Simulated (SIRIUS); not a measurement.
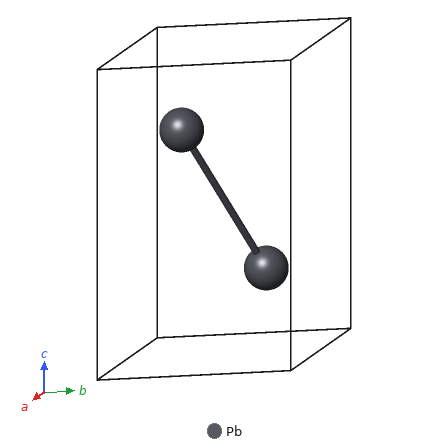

System: Pb, space group P6_3/mmc (No. 194). The picture shows the conventional cell.

Structure:
```cif
data_structure
_symmetry_space_group_name_H-M 'P 1'
_symmetry_Int_Tables_number 1
_cell_length_a 3.4800
_cell_length_b 3.4800
_cell_length_c 5.5900
_cell_angle_alpha 90.000
_cell_angle_beta 90.000
_cell_angle_gamma 120.000
_cell_volume 58.63
loop_
_atom_site_label
_atom_site_type_symbol
_atom_site_fract_x
_atom_site_fract_y
_atom_site_fract_z
_atom_site_occupancy
Pb1 Pb 0.66667 0.33333 0.75000 1
Pb2 Pb 0.33333 0.66667 0.25000 1
```

Calculation (SIRIUS 7.12.0): plane-wave DFT, no spin polarisation; energies at scaled volumes of the given cell, shape and fractions fixed, counted from the fit's minimum, third-order Birch-Murnaghan fit. Level: PBEsol.

- k mesh: 9×9×5
- occupations: Fermi–Dirac
- smearing width: 0.05 eV
- potentials: dojo sr pbesol 0.4.1 standard
- wave cutoff: 765.3 eV
- density cutoff: 3061 eV

What does the calculation give for the energy and pressure against volume? The volume takes the values 27.55, 28.14, 28.73, 29.31, 29.90, 30.49, 31.07 Å³/atom.

A third-order Birch–Murnaghan fit gives V0 = 30.01 Å³/atom, B0 = 44.7 GPa and B′ = 5.5. The energy is 33.66 meV/atom at volume 27.55 Å³/atom and 4.89 meV/atom at 31.07 Å³/atom; the lowest computed point is at volume 29.90 Å³/atom (0.06 meV/atom). The pressure falls from 4.81 GPa at volume 27.55 Å³/atom to −1.43 GPa at 31.07 Å³/atom, and changes sign near 30.01 Å³/atom.

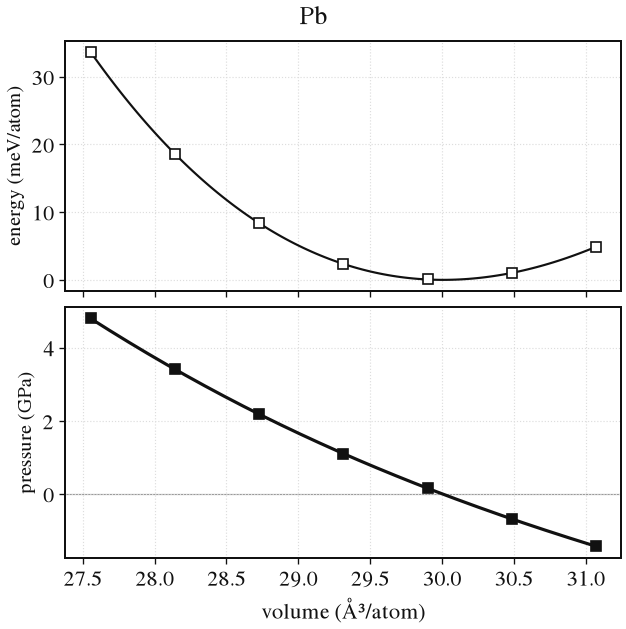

Keep in mind: spin-orbit coupling left out, heavy elements; the atomic fractions, and in a volume scan the shape, are frozen while scaling, which makes layered, chain and framework solids too stiff.

The PBEsol equation of state behind this (2 atoms in its input) took 1.9 min of wall time on one thread of AMD EPYC 9R45 (Zen 5). The host was shared, so the time is rough.
